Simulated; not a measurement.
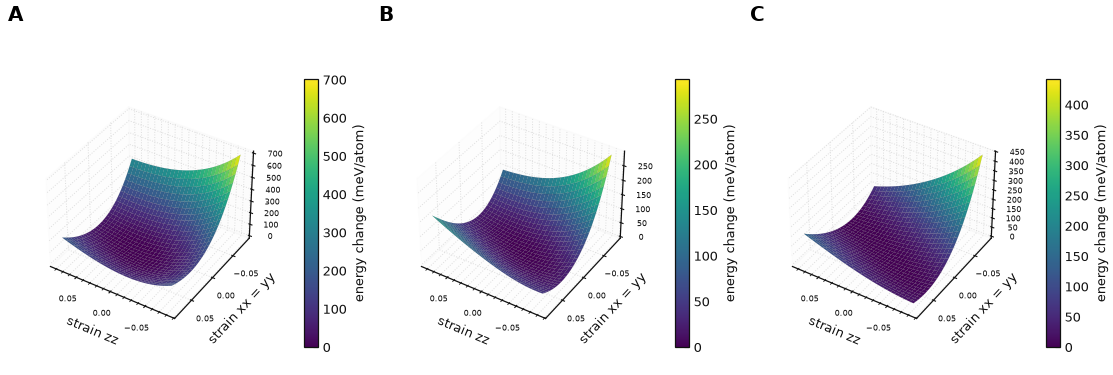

Each panel shows the map of the energy change over strain zz and strain xx = yy for one of these solids: Al, Fm-3m (No. 225), 16.6 Å³/atom; BaZrO₃, Pm-3m (No. 221), 14.6 Å³/atom; ZnCu, Pm-3m (No. 221), 12.8 Å³/atom.

Computed with an electronic-structure code: biaxial strain in the xy plane and strain along z of a crystal, fractional coordinates fixed, by plane-wave density functional theory with PAW datasets, free energies less that of the undisturbed cell, pressure positive in compression. Level: PBE, no spin polarisation.

**Match the panels to the solids.**

A is BaZrO₃ (energy change from 0 meV/atom to 701 meV/atom); B is Al (energy change from 0 meV/atom to 293 meV/atom); C is ZnCu (energy change from 0 meV/atom to 442 meV/atom).

For Al, limits of the calculation: reference crystal is not relaxed.

For BaZrO₃, limits of the calculation: reference crystal is not relaxed.

For ZnCu, limits of the calculation: reference crystal is not relaxed.

Timing: 74 of the runs behind this (PBE single point) took 1.5 to 18 s of wall time each (median 4.8 s), on one thread of Arm Neoverse V1 or Intel Xeon Platinum 8488C (Sapphire Rapids). The hosts were shared with other jobs. The program was a development build.
